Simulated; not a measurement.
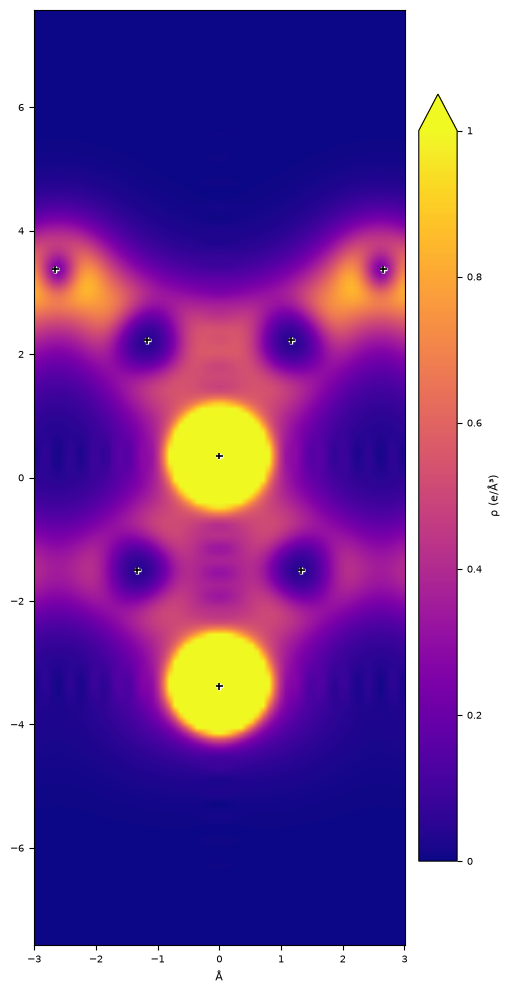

The valence electron density on a plane through atoms (crosses mark nuclei in the plane).

The calculation used an electronic-structure code, DFT PBEsol, scalar-relativistic, plane waves, PAW.

Candidates:
A. CoSi, a = 4.39 Å, b = 4.39 Å, c = 4.39 Å, α = 90.00°, β = 90.00°, γ = 90.00°. Space group P2₁3; computed without spin polarisation.
B. Co$_{4}$Si$_{8}$B (slab), a = 3.76 Å, b = 5.31 Å, c = 24.63 Å, α = 90.00°, β = 90.00°, γ = 90.00°. Relaxed with some atoms or directions held in place (force components of up to 0.6 eV/Å remain); computed without spin polarisation.
C. TaN, a = 2.81 Å, b = 2.81 Å, c = 2.87 Å, α = 90.00°, β = 90.00°, γ = 120.00°. Space group P-6m2; changed on purpose from its base cell (strain -0.040 along x and y, +0.000 along z, atoms carried along); computed pressure about 34 GPa in this cell.

**Which system is this?**

Candidate B: Co$_{4}$Si$_{8}$B on the (100) plane of the calculation cell, a cut from vacuum to vacuum, which holds Co, Si and B. Si–B (1.88 Å): ρ is about 0.73 e/Å³ halfway. Co–Si (2.21 Å): ρ is about 0.56 e/Å³ halfway.

Timing: 3 timed runs behind this (inputs of 2 to 13 atoms) took 7.3 s to 8.3 min of wall time each, on 2 threads of AMD EPYC 7R43 (Zen 3) or Intel Xeon Platinum 8488C (Sapphire Rapids). The hosts were shared, and the program was a development build.
